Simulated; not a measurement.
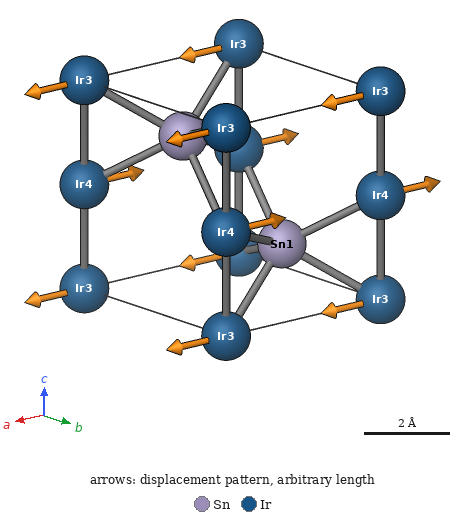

One vibrational mode of a crystal of SnIr at the zone centre. Displacements are drawn as orange arrows; their common scale and sign are arbitrary. Style: ball-and-stick. Shown: the cell of the calculation, from a free direction.

Method: DFT PBE, scalar-relativistic, plane waves, PAW.

Input file:
```yaml
crystal:
  lattice:
    - [4.0443470288, 0.0, 0.0]
    - [-2.0221735144, 3.5025072687, 0.0]
    - [0.0, 0.0, 5.6378810135]
  atoms:
    - { symbol: Sn, position: [0.3333333333, 0.6666666667, 0.25] }
    - { symbol: Sn, position: [0.6666666667, 0.3333333333, 0.75] }
    - { symbol: Ir, position: [0.0, 0.0, 0.0] }
    - { symbol: Ir, position: [0.0, 0.0, 0.5] }
basis:
  ecutwfc: 420
kpoints:
  mp_grid: { grid: [12, 12, 8] }
hamiltonian:
  xc: pbe
scf:
  occupations: { method: fermi_dirac, width: 0.15 }
output:
  eigenvalues: true
phonons:
  method: dfpt
  eigenvectors: true
  qmesh: [2, 2, 1]
  temperatures: { t_max: 1000, t_step: 100 }
  qpath:
    path:
      - [[0.0, 0.0, 0.0], [0.5, 0.0, 0.0], [0.33333333, 0.33333333, 0.0], [0.0, 0.0, 0.0], [0.0, 0.0, 0.5], [0.5, 0.0, 0.5], [0.33333333, 0.33333333, 0.5], [0.0, 0.0, 0.5]]
      - [[0.5, 0.0, 0.5], [0.5, 0.0, 0.0]]
      - [[0.33333333, 0.33333333, 0.5], [0.33333333, 0.33333333, 0.0]]
    npoints: 8
```

Launched with:
```bash
dft run input.yaml --threads 1 --pin off --max-ram 2560MiB --backend cpu --events-out ev --progress --plain --runs-dir out
```

The frequencies depend somewhat on the k-mesh and the smearing.

Give the symmetry, activity and frequency of this mode.

Answer. This is the E₂u mode (doubly degenerate; one member of the set is drawn) at 95 cm⁻¹, the lowest optical level, silent by symmetry (neither infrared- nor Raman-active). The Sn atoms stay at rest; atoms of one kind move against one another, with no net shift of their sublattice.

Time and hardware: the PBE phonon run behind this took 26 min of wall time on one thread of Arm Neoverse V2, with a peak memory of 1.8 GiB. The host was shared, so the time is rough. The program was a development build.
